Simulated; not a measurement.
## Mending a single-point calculation on TiAl

System: TiAl (2 atoms in the cell).
Method of run A: DFT, PBE, plane waves, PAW.

The structure derives from an entry of the Crystallography Open Database. Text and figures count atoms from 1; the logs count them from 0 in places.

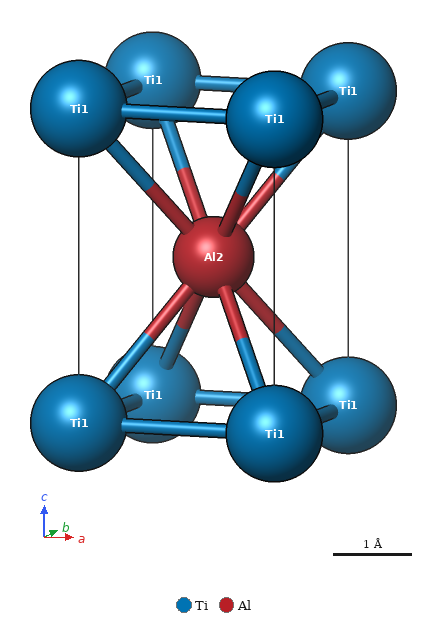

**Figure 1.** The structure as given in the input (ball-and-stick view of the cell of the calculation, seen slightly off an axis; atoms are numbered from 1 in the order of the input). Near neighbours in the crystal (not all of them lie inside the picture): Ti has 8 Al at 2.82 Å and 4 Ti at 2.71 Å; Al has 4 Al at 2.71 Å and 8 Ti at 2.82 Å.

### Input file, run A
```yaml
crystal:
  lattice:
    - [2.712657411, 0.0, 0.0]
    - [0.0, 2.712657411, 0.0]
    - [0.0, 0.0, 4.124329737]
  atoms:
    - { symbol: ti, position: [0.0, 0.0, 0.0] }
    - { symbol: Al, position: [0.5, 0.5, 0.5] }
basis:
  ecutwfc: 420
kpoints:
  mp_grid: { grid: [14, 14, 10] }
hamiltonian:
  xc: pbe
scf:
  occupations: { method: gaussian, width: 0.1 }
  max_iter: 80
output:
  forces: true
  eigenvalues: true
  stress: true
```

Command:
```bash
dft run input.yaml --threads 1 --pin off --max-ram 1331MiB --backend cpu --events-out ev --progress --plain --runs-dir out
```

Hardware: 1 CPU thread, shared host.

### Output (run A)
```
Error: YAML parse error: error: line 7 column 17: `ti` is not an element symbol (H … Og, case-exact)
 --> <input>:7:17
  |
5 |     - [0.0, 0.0, 4.124329737]
6 |   atoms:
7 |     - { symbol: ti, position: [0.0, 0.0, 0.0] }
  |                 ^ `ti` is not an element symbol (H … Og, case-exact)
8 |     - { symbol: Al, position: [0.5, 0.5, 0.5] }
9 | basis:
  |
```

**What went wrong, and how is the input to be mended?**

This input holds a deliberate fault: an unknown element (`crystal.atoms[0].symbol`). The program refused the input: “YAML parse error: error: line 7 column 17: `ti` is not an element symbol (H … Og, case-exact) --> <input>:7:17 | 5 | - [0.0, 0.0, 4.124329737] 6 | atoms: 7 | - { symbol: ti, position: [0.0, 0.0, 0.0] } | ^ `ti` is not an element symbol (H … Og, case-exact) 8 | - { symbol: Al, position: [0.5, 0.5, 0.5] } 9 | basis: |”

A run of the same system that converges differs from this input as follows (lines with − go, lines with + come):
```diff
-    - { symbol: ti, position: [0.0, 0.0, 0.0] }
+    - { symbol: Ti, position: [0.0, 0.0, 0.0] }
-  max_iter: 80
```

### Output, shortened to warnings, some set-up lines, iterations and results (run B)
```
Basis set: ecut = 420 eV, 601 PW (Γ), exchange–correlation on 40×40×60 points (8 copies of the dense FFT grid, shifted against one another)
Symmetry: 16 space group operations
k-points: 216 of 1960
Initial density: superposition of atomic densities (neutral atoms: chi_scale 0, normalization atom), corrected by the library's trained network
[...]
SCF iter   1: F=—  HF=-3037.914299 eV  |F-HF|=—  |Δ(HF+E_count)|=         —  Δρ=5.72e-3  dr2=8.37e-3  ethr=1.77e-3  ⟨swp⟩=4.9  Hψ=13110  notcnv=0
SCF iter   2: F=—  HF=-3037.913076 eV  |F-HF|=—  |Δ(HF+E_count)|=   1.22e-3  Δρ=3.26e-3  dr2=3.79e-3  ethr=5.58e-5  ⟨swp⟩=1.0  Hψ=4320  notcnv=0
SCF iter   3: F=—  HF=-3037.912475 eV  |F-HF|=—  |Δ(HF+E_count)|=   6.01e-4  Δρ=2.13e-4  dr2=8.33e-6  ethr=2.53e-5  ⟨swp⟩=1.8  Hψ=2965  notcnv=0
SCF iter   4: F=—  HF=-3037.912493 eV  |F-HF|=—  |Δ(HF+E_count)|=   1.70e-5  Δρ=4.79e-5  dr2=4.95e-7  ethr=5.55e-8  ⟨swp⟩=2.0  Hψ=3303  notcnv=0
SCF iter   5: F=-3037.912493 eV  HF=-3037.912493 eV  |F-HF|=2.66e-8  |Δ(HF+E_count)|=   1.79e-7  Δρ=1.16e-5  dr2=4.27e-8  ethr=3.30e-9  ⟨swp⟩=2.2  Hψ=3524  notcnv=0
SCF iter   6: F=-3037.912493 eV  HF=-3037.912493 eV  |F-HF|=8.64e-11  |Δ(HF+E_count)|=   1.03e-8  Δρ=1.60e-6  dr2=3.33e-10  ethr=2.85e-10  ⟨swp⟩=2.2  Hψ=8479  notcnv=0
SCF 1 converged in 6 iterations: F = -3037.912493 eV  dr2 = 3.33e-10
SCF converged after 6 iterations
Free energy (F): -3037.912493 eV
Harris-Foulkes:  -3037.912493 eV  (|F-HF|=8.64e-11)
Internal energy: -3037.903669 eV  (E = F + TS)
E sigma→0 (E₀):  -3037.908081 eV
Entropy (-TS):   -0.008824 eV (-4.412 meV/atom)
Fermi energy:    11.902253 eV
--- Per-component energies (eV) ---
  E_band       = -150.453104
  E_kinetic    = 299.453470
  E_local      = -1062.064051  (includes V_loc(G=0)·N_el)
  E_nonlocal   = 19.531012
  E_hartree    = 460.787312
  E_xc         = -138.816699
  E_vxc        = -153.045851  (∫ρ·V_xc dr)
  E_paw        = -1516.009976  (= ΣΔE_a)
  E_vpaw       = -175.902638  (= ΣTr[D̂ρ^β])
  E_aug_tail   = 0.000119  (compensation charges beyond the density's cutoff)
  E_ewald      = -1100.784856
  E_smearing   = -0.008824  (= −TS)
  E_closure    = 0.000000  (closes the sum)
  Σ components = -3037.912493   (vs F -3037.912493, Δ=0.00e0)
--- Forces (eV/Å), atoms counted from 1 ---
  atom   1  Ti    -0.00000000     0.00000000     0.00000000
  atom   2  Al    -0.00000000    -0.00000000     0.00000000
  max |Σ_I F_I| component: 1.73e-31 eV/Å
--- Stress (GPa, compression-positive) ---
       10.579358       0.000000       0.000000
        0.000000      10.579358       0.000000
        0.000000       0.000000       5.183820
  P = ⅓ Tr σ = 8.7808 GPa (87.808 kbar)
```

### The two runs side by side

| quantity | run A | run B |
| --- | --- | --- |
| outcome | refused | converged |
| free energy per atom (eV) | – | −1518.9562 |
| gap on the mesh (eV) | – | 0.00 |
| pressure (GPa) | – | 8.78 |
| volume per atom (Å³) | – | 15.17 |
| largest force (eV/Å) | – | 0.000 |
| SCF iterations | – | 6 |
| irreducible k-points | – | 216 |
| plane waves at Γ | – | 601 |
